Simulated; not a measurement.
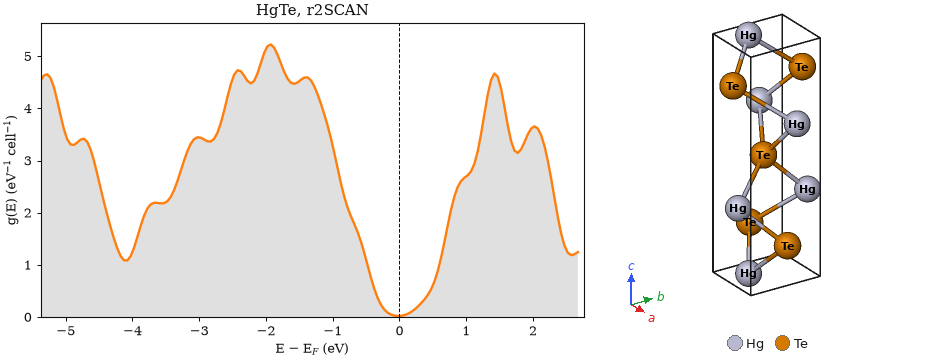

Density of states, beside the structure. Energies are counted from the Fermi level, put mid-gap where there is a gap. The curve is built from the levels of the k mesh with Gaussians 0.4 eV wide, which also blur the band edges.

Structure: HgTe, space group P3_121 (No. 152), 6 atoms in the cell.

Level of theory: DFT, r2SCAN, plane waves, PAW, no spin polarisation, 6×6×2 k mesh.

Q: Is there a gap at the Fermi level, and how wide?

A: There is a gap; over the k points computed it is 0.75 eV (indirect; the smallest direct gap is 0.95 eV).

Spin-orbit coupling is left out, which matters for Hg and Te.

Timing: the r2SCAN single point behind this took 15 s (wall time) on 4 threads of Intel Xeon at 2.5 GHz (Skylake/Cascade Lake). Shared host; development build.
